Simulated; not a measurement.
Run report: ZrS$_{3}$, geometry relaxation (part 1 of 2)

- system: ZrS$_{3}$ (8 atoms in the cell)
- method: DFT r2SCAN, scalar-relativistic, plane waves, PAW, no spin polarisation

The structure derives from a Materials Project entry. It belongs to a series of runs on one base structure; here: volume × 1.06, shape and atoms relaxed.

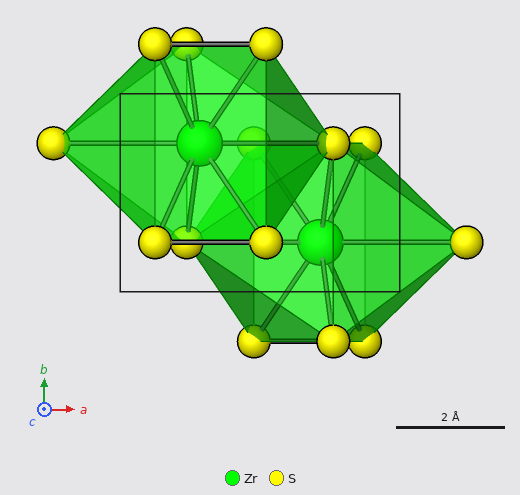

*The starting structure (polyhedral view of the cell of the calculation, along the c axis; polyhedra are completed across the faces of the cell).*

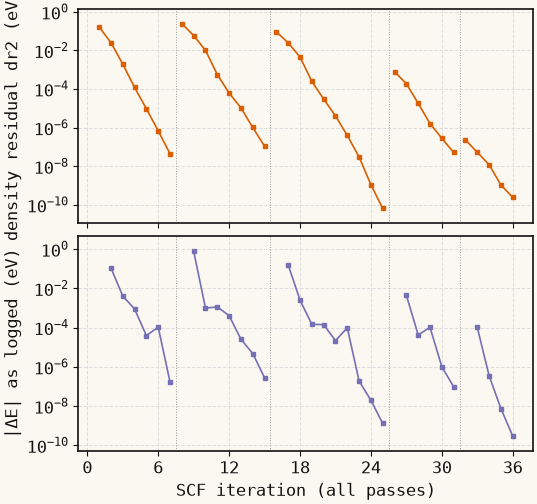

*Convergence of the self-consistent field: density residual dr2 and size of the energy change against the SCF iteration. The dotted lines part the SCF passes of the relaxation: geometry steps, rejected trials and re-solves on a re-selected basis.*

The 5 passes take 5 to 10 iterations each, 36 in all.

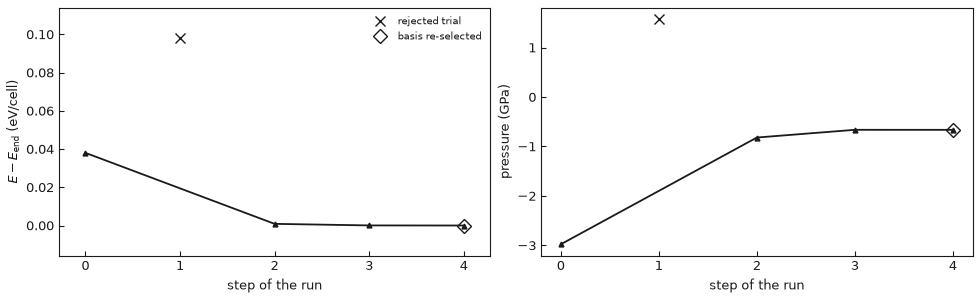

*Progress of the relaxation, step by step (the first geometry is step 0 here and step 1 in the log).*

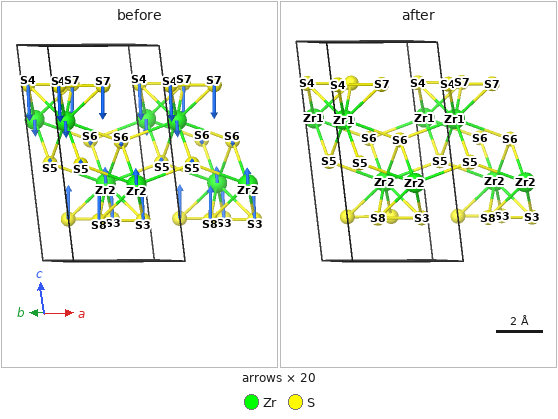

*Before (left) and after (right) the relaxation, at one scale (ball-and-stick view of the cell of the calculation, repeated 2 × 2 × 1, seen at an oblique angle). The blue arrows give the displacements (without the part carried along by the change of the cell), magnified 20 times.*

The largest moves relative to the cell, 0.081 Å, are those of S3 and S4. Largest moves by element: S 0.081 Å, Zr 0.038 Å. The drawn cell changes at constant volume: a 5.257 → 5.219 Å (−0.7 %), b 3.692 → 3.659 Å (−0.9 %), c 9.556 → 9.711 Å (+1.6 %). Among the contacts that change: Zr1–S5 2.637 → 2.612 Å, Zr1–S4 2.648 → 2.623 Å, Zr1–S6 2.780 → 2.759 Å, S3–S8 2.087 → 2.068 Å. The space group stays P2_1/m (No. 11). The energy falls by 38.0 meV per cell of the calculation in 3 geometry steps. Largest force component: 0.37 eV/Å at the start, 0.0083 eV/Å at the end. The pressure goes from −2.98 to −0.66 GPa. The line search rejected the trial step at point 1 (counted from 0) and went back. A last SCF at the same geometry on a re-selected plane-wave basis shifts the energy by next to nothing (0.0 meV per cell of the calculation). (Atoms are counted from 1 in the order of the input.)

These pictures come from the run below.

**The input**
```yaml
crystal:
  lattice:
    - [5.2572265845, 0.0, -0.0054110464]
    - [0.0, 3.691898202, 0.0]
    - [-1.2157710057, 0.0, 9.477849869]
  atoms:
    - { symbol: Zr, position: [0.284192017, 0.75, 0.6472130365] }
    - { symbol: Zr, position: [0.715807983, 0.25, 0.3527869635] }
    - { symbol: S, position: [0.8749643039, 0.75, 0.1852734676] }
    - { symbol: S, position: [0.1250356961, 0.25, 0.8147265324] }
    - { symbol: S, position: [0.2380060983, 0.25, 0.4485018769] }
    - { symbol: S, position: [0.7619939017, 0.75, 0.5514981231] }
    - { symbol: S, position: [0.5220199432, 0.25, 0.8145256238] }
    - { symbol: S, position: [0.4779800568, 0.75, 0.1854743762] }
basis:
  ecutwfc: 500
kpoints:
  mp_grid: { grid: [6, 8, 4] }
hamiltonian:
  xc: r2scan
scf:
  occupations: { method: gaussian, width: 0.02 }
output:
  forces: true
  stress: true
  eigenvalues: true
relax:
  adjacent_minimum: "off"
  f_tol: 0.01
  max_steps: 30
  cell: { stress_tol: 0.1, fix: [volume] }
```

Launch command:
```bash
dft run input.yaml --threads 2 --pin off --max-ram 5120MiB --backend cpu --events-out ev --progress --plain --runs-dir out
```

**What the program printed**
```
Engine: dft, aarch64-unknown-linux-gnu
Pseudopotentials: kind: paw
Pseudopotential: Zr, paw, valence charge 12, recommended cutoff 500 eV (meta_gga), Zr.paw
Pseudopotential: S, paw, valence charge 6, recommended cutoff 500 eV (meta_gga), S.paw
Functional definition: r2SCAN
  parameter k0 = 0.174
  parameter k1 = 0.065
  parameter a1 = 4.9479
  exchange = r2scan_x(k0 = k0, k1 = k1, a1 = a1)
  correlation = r2scan_c
Crystal: 8 atoms, lattice volume = 183.933 Å³
Basis set: ecut = 500 eV, 4681 PW (Γ), exchange–correlation on 160×108×288 points (64 copies of the dense FFT grid, shifted against one another)
Bands: 38, of which v1, the nominal top of the filled ones, is band 30 counted from 1 (29 counted from 0)
Symmetry: 4 space group operations
Space group: P21/m (ITA 11), of the structure as read, at distance tolerance 5.7e-5 Å
k-points: 70 of 192
Non-local potential: Zr, projectors of the file, l = 0: 3, l = 1: 2, l = 2: 2, l = 3: 2
Non-local potential: S, projectors of the file, l = 0: 2, l = 1: 2, l = 2: 2
PAW form: soft (Blöchl's): semilocal exchange-correlation on the pseudo side does not see the compensation charge
PAW frozen core: Zr, regenerated for the run's functional (the file was generated under x = pbe(κ = 0.804, μ = 0.2195149727645171), c = pbe(β = 0.06672455060314922))
PAW frozen core: S, regenerated for the run's functional (the file was generated under x = pbe(κ = 0.804, μ = 0.2195149727645171), c = pbe(β = 0.06672455060314922))
PAW one-centre angular grid: Zr, 590 points (default); XC on 160 Gauss nodes
PAW one-centre angular grid: S, 302 points (default); XC on 160 Gauss nodes
Initial density: superposition of atomic densities (neutral atoms: chi_scale 0, normalization atom), corrected by the library's trained network
Initial wavefunctions: pseudopotential atomic-orbital guess
Functional: x = r2scan, c = r2scan; τ floored in thin density (d = 2e-4 eV/Å³)
SCF iter   1: F=—  HF=-13836.134650 eV  |F-HF|=—  |Δ(HF+E_count)|=         —  Δρ=7.89e-3  dr2=1.64e-1  dr2_τ=9.72e-2  ethr=1.77e-3  ⟨swp⟩=6.2  Hψ=11460  notcnv=0
preconditioner: auto → Resta (q_TF=auto, 2.264 Å⁻¹)  ε∞=5.2  [insulator: Δε(μ)=1.597 eV  Ē_g=8.876 eV  σ=0.020 eV  W_gap=1.00  n_scr=40 (ndim 8)  ℏωp=18.2 eV  f_vac=0.060  D(μ)=0.00/eV (n_scr^D=0)  ε∞_Penn≈5.2]
SCF iter   2: F=—  HF=-13836.243383 eV  |F-HF|=—  |Δ(HF+E_count)|=   1.09e-1  Δρ=4.16e-3  dr2=2.52e-2  dr2_τ=2.87e-3  ethr=2.73e-4  ⟨swp⟩=3.9  Hψ=5795  notcnv=0  defer=178
SCF iter   3: F=—  HF=-13836.247400 eV  |F-HF|=—  |Δ(HF+E_count)|=   4.02e-3  Δρ=1.29e-3  dr2=1.96e-3  dr2_τ=1.48e-4  ethr=4.19e-5  ⟨swp⟩=3.8  Hψ=5052  notcnv=0  defer=178
SCF iter   4: F=—  HF=-13836.248284 eV  |F-HF|=—  |Δ(HF+E_count)|=   8.83e-4  Δρ=2.19e-4  dr2=1.20e-4  dr2_τ=1.24e-5  ethr=3.27e-6  ⟨swp⟩=2.8  Hψ=4529  notcnv=0  defer=178
SCF iter   5: F=—  HF=-13836.248322 eV  |F-HF|=—  |Δ(HF+E_count)|=   3.88e-5  Δρ=6.20e-5  dr2=9.39e-6  dr2_τ=6.14e-7  ethr=2.00e-7  ⟨swp⟩=2.1  Hψ=3642  notcnv=0  defer=178
SCF iter   6: F=—  HF=-13836.248426 eV  |F-HF|=—  |Δ(HF+E_count)|=   1.04e-4  Δρ=1.62e-5  dr2=6.78e-7  dr2_τ=3.52e-8  ethr=1.57e-8  ⟨swp⟩=2.0  Hψ=4034  notcnv=0  defer=178
SCF iter   7: F=-13836.248426 eV  HF=-13836.248426 eV  |F-HF|=4.04e-9  |Δ(HF+E_count)|=   1.67e-7  Δρ=3.71e-6  dr2=4.38e-8  dr2_τ=3.84e-9  ethr=1.67e-10  ⟨swp⟩=10.8  Hψ=13144  notcnv=0
SCF 1 converged in 7 iterations: F = -13836.248426 eV  dr2 = 4.38e-8
  greatest PAW one-centre occupation: 0.988 electrons in one spin orbital (limit 2), on the Zr atom at site 1 (counted from 0), in its partial waves of l = 0
relax step   1: F+E_penalty+E_count = -13836.24842632 eV  Δ(F+E_penalty+E_count) = +0.000e0 eV  max|allowed force component| = 3.671e-1 eV/Å  Δτ_max = 0.0000 Å  P = -2.978 GPa  Ω = 183.933 Å³  fix = [volume]  reactions: volume -2.978 GPa  (7 SCF iters, dr2 threshold 1.00e-7 eV, accepted)
Basis set: ecut = 500 eV, 4695 PW (Γ), exchange–correlation on 160×108×288 points (64 copies of the dense FFT grid, shifted against one another)
Initial density: handed on by an earlier stage of this run
Initial wavefunctions: those handed on with the density
iter 1 solved again at ethr=3.88e-4 eV; its pass at ethr=3.10e-3 eV (dr2=2.33e-1 eV) is discarded
SCF iter   1: F=—  HF=-13835.413431 eV  |F-HF|=—  |Δ(HF+E_count)|=         —  Δρ=1.27e-2  dr2=2.44e-1  dr2_τ=1.71e0  ethr=3.88e-4  ⟨swp⟩=1.4  Hψ=14400  notcnv=0
preconditioner: auto → Resta (q_TF=auto, 2.264 Å⁻¹)  ε∞=5.2  [insulator: Δε(μ)=1.521 eV  Ē_g=8.913 eV  σ=0.020 eV  W_gap=1.00  n_scr=40 (ndim 8)  ℏωp=18.2 eV  f_vac=0.120  D(μ)=0.00/eV (n_scr^D=0)  ε∞_Penn≈5.2]
SCF iter   2: F=—  HF=-13836.187539 eV  |F-HF|=—  |Δ(HF+E_count)|=   7.74e-1  Δρ=6.80e-3  dr2=5.88e-2  dr2_τ=3.42e-3  ethr=3.88e-4  ⟨swp⟩=3.1  Hψ=5628  notcnv=0  defer=1
SCF iter   3: F=—  HF=-13836.186562 eV  |F-HF|=—  |Δ(HF+E_count)|=   9.76e-4  Δρ=2.46e-3  dr2=1.00e-2  dr2_τ=7.06e-4  ethr=9.80e-5  ⟨swp⟩=2.0  Hψ=4319  notcnv=0  defer=1
SCF iter   4: F=—  HF=-13836.187683 eV  |F-HF|=—  |Δ(HF+E_count)|=   1.12e-3  Δρ=5.14e-4  dr2=5.59e-4  dr2_τ=1.96e-5  ethr=1.67e-5  ⟨swp⟩=2.1  Hψ=4771  notcnv=0  defer=3
SCF iter   5: F=—  HF=-13836.188088 eV  |F-HF|=—  |Δ(HF+E_count)|=   4.05e-4  Δρ=1.27e-4  dr2=6.12e-5  dr2_τ=3.86e-6  ethr=9.32e-7  ⟨swp⟩=2.0  Hψ=3960  notcnv=0  defer=3
SCF iter   6: F=—  HF=-13836.188114 eV  |F-HF|=—  |Δ(HF+E_count)|=   2.53e-5  Δρ=4.61e-5  dr2=1.05e-5  dr2_τ=5.34e-7  ethr=1.02e-7  ⟨swp⟩=2.0  Hψ=3810  notcnv=0  defer=3
SCF iter   7: F=—  HF=-13836.188118 eV  |F-HF|=—  |Δ(HF+E_count)|=   4.73e-6  Δρ=1.28e-5  dr2=1.01e-6  dr2_τ=1.69e-8  ethr=1.76e-8  ⟨swp⟩=2.0  Hψ=3859  notcnv=0  defer=3
SCF iter   8: F=-13836.188118 eV  HF=-13836.188119 eV  |F-HF|=1.80e-8  |Δ(HF+E_count)|=   2.74e-7  Δρ=5.48e-6  dr2=1.08e-7  dr2_τ=8.10e-9  ethr=1.33e-9  ⟨swp⟩=6.0  Hψ=10714  notcnv=0
SCF 2 converged in 8 iterations: F = -13836.188118 eV  dr2 = 1.08e-7
relax step   2: F+E_penalty+E_count = -13836.18811849 eV  Δ(F+E_penalty+E_count) = +6.031e-2 eV  max|allowed force component| = 3.763e-1 eV/Å  Δτ_max = 0.1832 Å  P = +1.583 GPa  Ω = 183.933 Å³  fix = [volume]  (8 SCF iters, dr2 threshold 8.00e-7 eV, rejected (line search))
Basis set: ecut = 500 eV, 4701 PW (Γ), exchange–correlation on 160×108×288 points (64 copies of the dense FFT grid, shifted against one another)
iter 1 solved again at ethr=1.47e-4 eV; its pass at ethr=3.10e-3 eV (dr2=8.84e-2 eV) is discarded
SCF iter   1: F=—  HF=-13836.128083 eV  |F-HF|=—  |Δ(HF+E_count)|=         —  Δρ=8.15e-3  dr2=9.17e-2  dr2_τ=8.23e-1  ethr=1.47e-4  ⟨swp⟩=1.9  Hψ=13971  notcnv=0
preconditioner: auto → Resta (q_TF=auto, 2.264 Å⁻¹)  ε∞=5.1  [insulator: Δε(μ)=1.501 eV  Ē_g=8.931 eV  σ=0.020 eV  W_gap=1.00  n_scr=40 (ndim 8)  ℏωp=18.2 eV  f_vac=0.081  D(μ)=0.00/eV (n_scr^D=0)  ε∞_Penn≈5.1]
SCF iter   2: F=—  HF=-13836.282984 eV  |F-HF|=—  |Δ(HF+E_count)|=   1.55e-1  Δρ=4.58e-3  dr2=2.45e-2  dr2_τ=1.01e-3  ethr=1.47e-4  ⟨swp⟩=3.1  Hψ=5668  notcnv=0
SCF iter   3: F=—  HF=-13836.285477 eV  |F-HF|=—  |Δ(HF+E_count)|=   2.49e-3  Δρ=1.17e-3  dr2=4.54e-3  dr2_τ=4.69e-4  ethr=4.08e-5  ⟨swp⟩=2.1  Hψ=4350  notcnv=0
SCF iter   4: F=—  HF=-13836.285331 eV  |F-HF|=—  |Δ(HF+E_count)|=   1.46e-4  Δρ=3.53e-4  dr2=2.46e-4  dr2_τ=2.11e-5  ethr=7.56e-6  ⟨swp⟩=2.2  Hψ=4276  notcnv=0
SCF iter   5: F=—  HF=-13836.285471 eV  |F-HF|=—  |Δ(HF+E_count)|=   1.40e-4  Δρ=1.06e-4  dr2=3.00e-5  dr2_τ=2.04e-6  ethr=4.10e-7  ⟨swp⟩=2.0  Hψ=4153  notcnv=0
SCF iter   6: F=—  HF=-13836.285493 eV  |F-HF|=—  |Δ(HF+E_count)|=   2.15e-5  Δρ=3.01e-5  dr2=4.04e-6  dr2_τ=2.22e-7  ethr=5.00e-8  ⟨swp⟩=2.0  Hψ=3912  notcnv=0
SCF iter   7: F=—  HF=-13836.285589 eV  |F-HF|=—  |Δ(HF+E_count)|=   9.65e-5  Δρ=1.02e-5  dr2=3.88e-7  dr2_τ=3.35e-8  ethr=6.73e-9  ⟨swp⟩=2.0  Hψ=3664  notcnv=0
SCF iter   8: F=—  HF=-13836.285590 eV  |F-HF|=—  |Δ(HF+E_count)|=   1.87e-7  Δρ=2.56e-6  dr2=2.97e-8  dr2_τ=7.11e-10  ethr=6.47e-10  ⟨swp⟩=2.0  Hψ=3956  notcnv=0
SCF iter   9: F=—  HF=-13836.285590 eV  |F-HF|=—  |Δ(HF+E_count)|=   1.95e-8  Δρ=6.45e-7  dr2=1.09e-9  dr2_τ=3.47e-11  ethr=4.95e-11  ⟨swp⟩=2.0  Hψ=3882  notcnv=0
SCF iter  10: F=-13836.285590 eV  HF=-13836.285590 eV  |F-HF|=4.18e-11  |Δ(HF+E_count)|=   1.29e-9  Δρ=1.47e-7  dr2=6.41e-11  dr2_τ=3.06e-12  ethr=1.00e-12  ⟨swp⟩=5.6  Hψ=10545  notcnv=0
SCF 3 converged in 10 iterations: F = -13836.285590 eV  dr2 = 6.41e-11
relax step   3: F+E_penalty+E_count = -13836.28558956 eV  Δ(F+E_penalty+E_count) = -3.716e-2 eV  max|allowed force component| = 3.793e-2 eV/Å  Δτ_max = 0.0692 Å  P = -0.819 GPa  Ω = 183.933 Å³  energy of the carried Pulay correction = -6.484e-18 eV  fix = [volume]  reactions: volume -0.819 GPa  (10 SCF iters, accepted)
iter 1 solved again at ethr=1.49e-6 eV; its pass at ethr=3.10e-3 eV (dr2=8.96e-4 eV) is discarded
```

Timing: the r2SCAN fixed-volume relaxation behind this (8 atoms in its input) took 2.2 min of wall time on 2 threads of Arm Neoverse V2, with a peak memory of 1 GiB. The host was shared, so the time is rough. The program was a development build.
